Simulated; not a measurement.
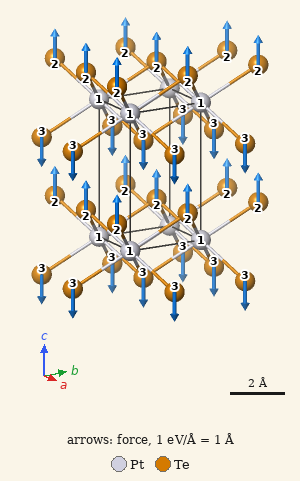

Starting geometry of crystalline Te2Pt (a generated structure, set up in P-3m1) (coarse preliminary run) with the computed forces as blue arrows. Style: ball-and-stick. Shown: the cell of the calculation, slightly off an axis.

Case: Ni → Pt on all its sites, cell and atoms relaxed.

Computed with DFT PBE+D3(BJ), scalar-relativistic, plane waves, PAW. (plane-wave cutoff 420 eV; k-point mesh 6 × 6 × 4; occupations gaussian; smearing width 0.1 eV; no spin polarisation; cell and atoms relaxed; force threshold 0.05 eV/Å; at most 60 steps)

Is this structure relaxed? If not, where do the atoms go?

It isn't relaxed: the largest force vector, on Te atoms, is 1.14 eV/Å. The atoms end up moving mostly along the starting forces (cosine between the two patterns 1.00). The largest moves relative to the cell, 0.046 Å, are those of Te2 and Te3. Te3 goes along −c. Pt stays in place. The drawn cell changes as follows: a = b 3.918 → 4.049 Å (+3.3 %), c 5.220 → 5.132 Å (−1.7 %); the volume changes by +5.0 %. Near-neighbour distances that change, for instance: Pt1–Te2 2.628 → 2.705 Å. The space group stays P-3m1 (No. 164). Over 3 accepted moves (6 points after the start) the energy falls by 0.182 eV per cell of the calculation. The largest force component goes from 1.1 to 0.00083 eV/Å. Pressure: 9.61 GPa at the start and −0.01 GPa at the end. The line search rejected the trial steps at points 1, 3 of the run, counted from 0. The SCF was repeated once at an unchanged geometry on a basis and grid sized afresh for the cell, which shifted the energy by 0.9 meV per cell of the calculation at most. The run took about 24 core-seconds on a shared host.
